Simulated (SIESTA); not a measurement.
**A series of single points on TaRu**

System: TaRu (P4/mmm, 2 atoms in the cell).
Method: Kohn-Sham DFT of a periodic cell, PBE, PseudoDojo 0.4 standard, converted to PSML, no spin polarisation (SIESTA 5.4.2).

The 7 runs differ only in the geometry, by an even scaling of the cell at fixed fractional positions. The structure derives from an entry of the Crystallography Open Database.

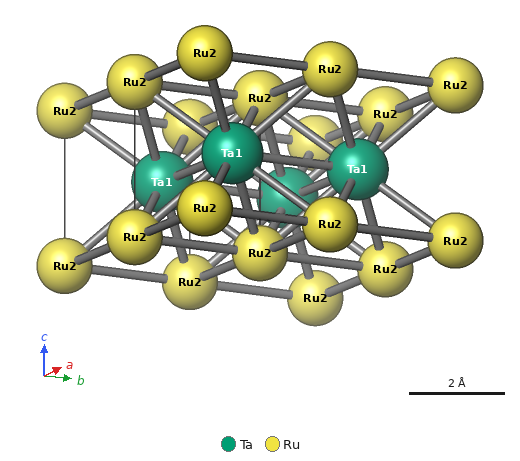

Figure 1. The structure of run 4 (ball-and-stick view of the cell of the calculation, repeated 2 × 2 × 1, seen at an oblique angle; atoms are numbered from 1 in the order of the input).

## Input of run 4
```
SystemName                      TaRu
SystemLabel                     TaRu
NumberOfSpecies                 2
NumberOfAtoms                   2
%block ChemicalSpeciesLabel
  1  73 Ta
  2  44 Ru
%endblock ChemicalSpeciesLabel

LatticeConstant                 1.0 Ang
%block LatticeVectors
     3.0530000000     0.0000000000     0.0000000000
     0.0000000000     3.0530000000     0.0000000000
     0.0000000000     0.0000000000     3.3890000000
%endblock LatticeVectors
AtomicCoordinatesFormat         Fractional
%block AtomicCoordinatesAndAtomicSpecies
     0.5000000000     0.5000000000     0.5000000000  1  Ta
     0.0000000000     0.0000000000     0.0000000000  2  Ru
%endblock AtomicCoordinatesAndAtomicSpecies

%block kgrid.MonkhorstPack
    9   0   0  0.0
    0   9   0  0.0
    0   0   8  0.0
%endblock kgrid.MonkhorstPack
XC.Functional                   GGA
XC.Authors                      PBE
PAO.BasisSize                   DZP
PAO.EnergyShift                 0.003 Ry
Mesh.Cutoff                     800 Ry
OccupationFunction              FD
ElectronicTemperature           0.05 eV
MaxSCFIterations                120
SCF.MustConverge                false
SCF.Mixer.Method                Pulay
SCF.Mixer.Weight                0.25
SCF.Mixer.History               8
SCF.DM.Tolerance                5.0e-05
SCF.H.Tolerance                 1.0e-03 eV
WriteForces                     true
Charge.Mulliken                 end
Charge.Hirshfeld                end
Charge.Voronoi                  end
SaveRho                         true
SaveElectrostaticPotential      true
%block PAO.Basis
  Ta 5
  n=5 0 2
    3.138 0.000
  n=6 0 2
    7.733 0.000
  n=5 1 2
    3.782 0.000
  n=6 1 1
    7.733
  n=5 2 2
    7.181 0.000
  Ru 5
  n=4 0 2
    2.997 0.000
  n=5 0 2
    8.634 0.000
  n=4 1 2
    3.435 0.000
  n=5 1 1
    8.634
  n=4 2 2
    5.937 0.000
%endblock PAO.Basis
```

Command:
```bash
siesta < TaRu.fdf > TaRu.out 2>&1
```

Run 2 has the same physical settings and fractional positions; its lattice vectors (Å) are:
```
   3.011738    0.000000    0.000000
   0.000000    3.011738    0.000000
   0.000000    0.000000    3.343197
```

## Results, with one run withheld

| run | volume per atom (Å³) | free energy per atom, from the lowest run given (meV) | pressure (GPa) |
| --- | --- | --- | --- |
| 1 | 14.846 | 91.10 | 24.90 |
| 2 | 15.162 | ? | ? |
| 3 | 15.478 | 20.97 | 11.14 |
| 4 | 15.794 | 4.98 | 5.22 |
| 5 | 16.110 | 0.00 | −0.14 |
| 6 | 16.426 | 5.20 | −4.94 |
| 7 | 16.742 | 19.19 | −9.19 |

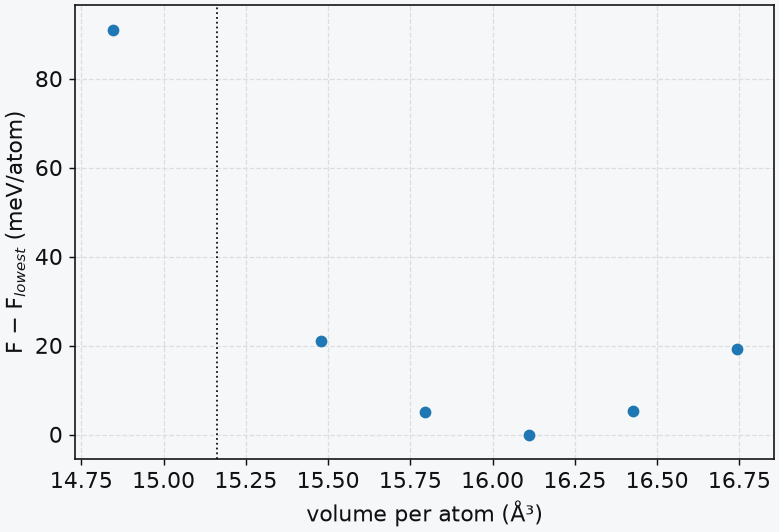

Figure 2. Free energy per atom of the runs given; the dotted line marks run 2.

What should run 2 give?

A cubic polynomial in V^(−2/3) (the Birch–Murnaghan form), fitted to the 6 runs given, misses them by at most 0.07 meV per atom. With x = V^(−2/3) − 0.15829 Å⁻², it reads F = 2.6152 + 3488.5 x + 1.1918e+06 x² + 9.4329e+05 x³ (meV per atom). At run 2 it gives 49.21 meV per atom, and the run itself gives 49.26. The slope of the fit gives a pressure −dF/dV of 17.66 GPa there, and the run prints 17.66 GPa. The fit has its minimum at 16.102 Å³ per atom, where V d²F/dV² gives 258 GPa. Cell shape and fractional positions are held, so this is the stiffness under even scaling; the relaxed bulk modulus wasn't computed.

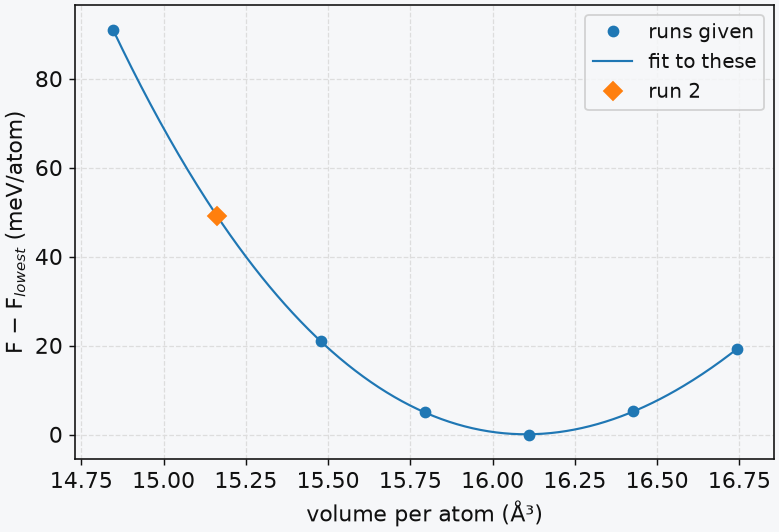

Figure 3. The fit and the withheld run.

## Some lines of the output (run 2)
```
[...]
outcell: Cell volume (Ang**3)        :     30.3247
stepf: Fermi-Dirac step function
siesta: Etot    =     -4520.402183
siesta: FreeEng =     -4520.418413
        iscf     Eharris(eV)        E_KS(eV)     FreeEng(eV)     dDmax    Ef(eV) dHmax(eV)
siesta: E_KS(eV) =            -4521.9945
siesta: E_KS - E_eggbox =     -4521.9945
siesta: Etot    =     -4521.994520
siesta: FreeEng =     -4522.015599
siesta:         Fermi =      -4.261727
siesta: Cell volume =         30.324693 Ang**3
    Orbital volume contribution        =           2.710478 eV
```

Notes: Points of doubt noted for this run: mulliken charges of long orbitals. Spin–orbit coupling is left out, which matters for Ta. With a small basis of atomic orbitals these values can differ much from converged plane-wave results.

Cost: 7 timed runs behind this (PBE single point; inputs of 2 atoms) took 2.3 to 4.6 min of wall time each (median 3.2 min), on one thread of AMD EPYC 7R43 (Zen 3). Launch command of the longest: `siesta TaRu.fdf > TaRu.out 2>&1`. The hosts were shared with other jobs, which can slow a run.
